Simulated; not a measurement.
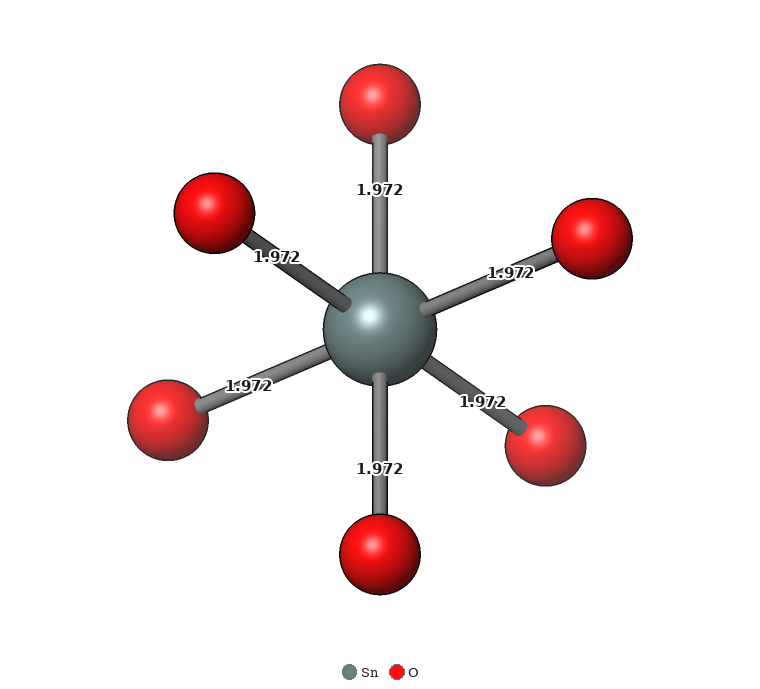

The surroundings of site Sn1 (at 0.500, 0.500, 0.500) in CaSnO3 in space group Pm-3m, with bond lengths in Å.

Origin of the cell: a calculation's input that goes back to an entry of the Crystallography Open Database (an earlier step may have relaxed or displaced it).

```xyz
5
Lattice="3.9450 0.0000 0.0000 0.0000 3.9450 0.0000 0.0000 0.0000 3.9450" Properties=species:S:1:pos:R:3 pbc="T T T"
Ca    0.0000    0.0000    0.0000
Sn    1.9725    1.9725    1.9725
O     1.9725    1.9725    0.0000
O     0.0000    1.9725    1.9725
O     1.9725    0.0000    1.9725
```

Bond valence s = exp((R0 − d)/b), R0 fitted to published crystal structures with b = 0.37 Å; R0 in Å: Sn4+–O 1.887.

Calculate the bond-valence sum of Sn1 from the bonds drawn.

6 × 0.795 = 4.77 v.u., against a formal valence of 4: overbonded (bonds short for this ion) by 0.77.

Further R0 (Å): Ca2+–O 1.950.

And over the whole structure?

```
site              x, y, z  formal valence  bond-valence sum  difference
 Ca1  0.000, 0.000, 0.000              +2              1.25       -0.75
 Sn1  0.500, 0.500, 0.500              +4              4.79        0.79
  O1  0.500, 0.500, 0.000              −2              2.01        0.01
```

These sums include all anions within 5 Å. The global instability index (root mean square of the differences over all atoms) is 0.49 v.u.: above 0.2, which by the usual rule of thumb marks a strained structure, or a parameter that doesn't suit the bond. The cell was not relaxed for this table, and a volume that is off by a few per cent shifts all sums together.

Cost: the LDA single point behind this (5 atoms in its input) needed 1.6 s on one thread (processor not recorded). The program was a development build.
